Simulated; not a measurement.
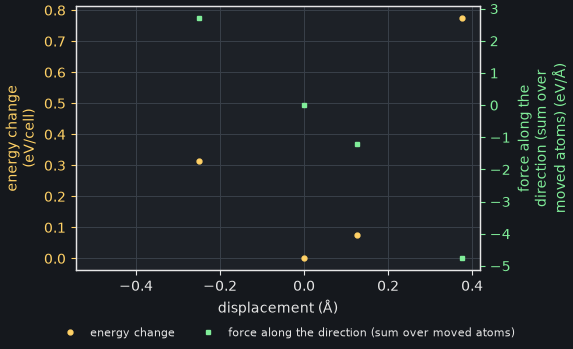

Plotted: energy change and force along the direction (sum over moved atoms) against displacement for Si₂Mo, space group I4/mmm (No. 139).

Starting cell:
```xyz
3
Lattice="-1.6084 1.6084 3.9365 1.6084 -1.6084 3.9365 1.6084 1.6084 -3.9365" Properties=species:S:1:pos:R:3 pbc="T T T"
Si    0.0000    0.0000    2.6382
Si    0.0000    0.0000    5.2348
Mo    0.0000    0.0000    0.0000
```

Method: all atoms of one element of a crystal moved along a line, all else fixed, by plane-wave density functional theory with PAW datasets, free energies less that of the undisturbed cell; scalar-relativistic. Level: PBE, no spin polarisation.

```json
{"setting": "wave cutoff", "value": "420 eV"}
{"setting": "k mesh", "value": "20×20×20"}
{"setting": "occupations", "value": "Gaussian"}
{"setting": "smearing width", "value": "0.15 eV"}
{"setting": "k shift", "value": "(0, 0, 0) (mesh steps)"}
{"setting": "start", "value": "relaxed"}
{"setting": "moved element", "value": "Si"}
{"setting": "direction", "value": "(0.7071, -0.7071, 0) (Cartesian unit vector)"}
```

The point at displacement −0.500 Å is left out of the plot. What does the calculation give there?

```json
{"displacement (Å)": "-0.500", "energy change (eV/cell)": "1.54", "force along the direction (sum over moved atoms) (eV/Å)": "7.6"}
```

Cost: 5 of the runs behind this (PBE single point; inputs of 3 atoms) took 17 to 82 s of wall time each (median 55 s), on one thread of Arm Neoverse V2. Launch command: `dft run input.yaml --threads 1 --pin off --max-ram 2560MiB --backend cpu --events-out ev --progress --plain --runs-dir out`. The hosts were shared with other jobs. The program was a development build.
